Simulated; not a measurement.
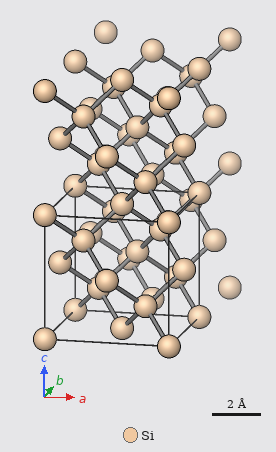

Crystalline Si (set up in Fd-3m), before the relaxation. Style: ball-and-stick. Shown: the conventional cell (4 times the calculation's cell), repeated 1 × 2 × 2 with one cell outlined, slightly off an axis. Lengths and directions refer to the drawn axes.

All numbers below come from DFT PBE, scalar-relativistic, plane waves, PAW.

Input
```yaml
crystal:
  lattice:
    - [0.0, -2.71547, -2.71547]
    - [2.71547, 0.0, -2.71547]
    - [2.71547, -2.71547, 0.0]
  atoms:
    - { symbol: Si, position: [0.0, 0.0, 0.0] }
    - { symbol: Si, position: [0.75, 0.75, 0.75] }
basis:
  ecutwfc: 420
kpoints:
  mp_grid: { grid: [10, 10, 10] }
hamiltonian:
  xc: pbe
scf:
  occupations: { method: gaussian, width: 0.02 }
output:
  forces: true
  stress: true
  eigenvalues: true
  write_density: true
  write_potential: true
  elf: true
  volumetric_format: npy
relax:
  adjacent_minimum: "off"
  f_tol: 0.005
  max_steps: 80
  cell: { stress_tol: 0.05 }
```

Command:
```bash
dft run input.yaml --threads 1 --pin off --max-ram 2560MiB --backend cpu --events-out ev --progress --plain --runs-dir out
```

Q: Where does the relaxation end?

A: The atoms keep their places relative to the cell (all moves are under 0.005 Å). Cell: a = b = c 5.431 → 5.470 Å (+0.7 %). Volume +2.2 %. Among the contacts that change: Si1–Si2 2.352 → 2.368 Å. The space group stays Fd-3m (No. 227). The energy falls by 2.7 meV per atom in 2 accepted moves (3 points after the start). All forces vanish by symmetry, so only the cell relaxes. Pressure: 2.01 GPa at the start and 0.02 GPa at the end. The SCF was repeated once at an unchanged geometry on a basis and grid sized afresh for the cell, which shifted the energy by 0.1 meV per atom at most.

History of the run:

| step | E − E(0), meV/atom | pressure, GPa | volume, Å³/atom | note |
| --- | --- | --- | --- | --- |
| 0 | 0.00 | 2.01 | 20.023 |  |
| 1 | -2.48 | 0.48 | 20.350 |  |
| 2 | -2.63 | 0.02 | 20.456 |  |
| 3 | -2.69 | 0.02 | 20.456 | same geometry, new basis |

Cost: a run of the PBE cell relaxation behind this (2 atoms in its input) needed 8.6 s on one thread of Arm Neoverse N1. The host was shared, so the time is rough. The program was a development build.
